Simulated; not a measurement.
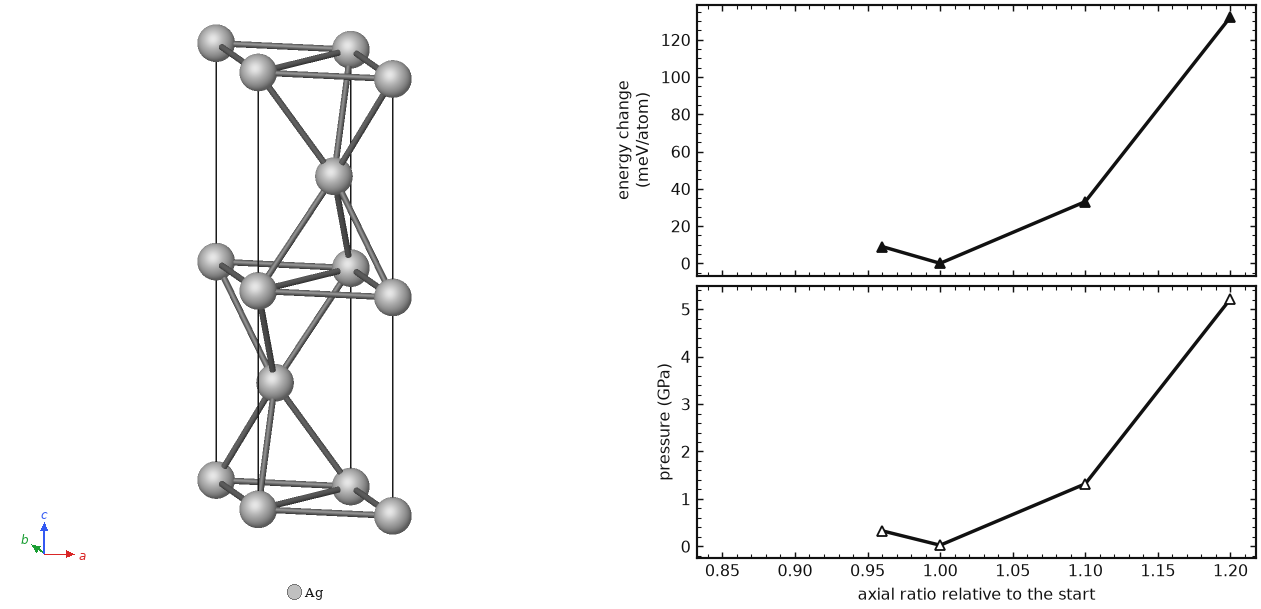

The figure shows the energy change and pressure against relative axial ratio for Ag, space group P6_3/mmc (No. 194). The cell is drawn beside the plot.

Structure:
```yaml
crystal:
  lattice:
    - [2.87095, 0.00000, 0.00000]
    - [-1.43548, 2.48632, 0.00000]
    - [0.00000, 0.00000, 9.33806]
  atoms:
    - { symbol: Ag, position: [0.33333, 0.66667, 0.25000] }
    - { symbol: Ag, position: [0.66667, 0.33333, 0.75000] }
    - { symbol: Ag, position: [0.00000, 0.00000, 0.00000] }
    - { symbol: Ag, position: [0.00000, 0.00000, 0.50000] }
```

Calculation: deformation of a crystal at fixed volume, lengths along the axis scaled against those across it, fractional coordinates fixed, by plane-wave density functional theory with PAW datasets, free energies less that of the undisturbed cell, pressure positive in compression; scalar-relativistic. Level: PBEsol, no spin polarisation.

wave cutoff 420 eV; k mesh 24×24×6; occupations Gaussian; smearing width 0.15 eV; k shift (0, 0, 0) (mesh steps); start relaxed; path axial; axis direction (0, 0, 1) (Cartesian unit vector).

The points at relative axial ratio 0.85 and 0.92 are left out of the plot. What values does the calculation give there?

| axial ratio relative to the start | energy change (meV/atom) | pressure (GPa) |
| --- | --- | --- |
| 0.85 | 92 | 3.492 |
| 0.92 | 30 | 1.127 |

Caveats: the atomic fractions, and in a volume scan the shape, are frozen while scaling, which makes layered, chain and framework solids too stiff.

Cost: 6 of the runs behind this (PBEsol single point; inputs of 4 atoms) needed 25 to 34 s of wall time each (median 26 s), on one thread of Intel Xeon Platinum 8175M (Skylake/Cascade Lake). Launch command: `dft run input.yaml --threads 1 --pin off --max-ram 2560MiB --backend cpu --events-out ev --progress --plain --runs-dir out`. The hosts were shared with other jobs. The program was a development build.
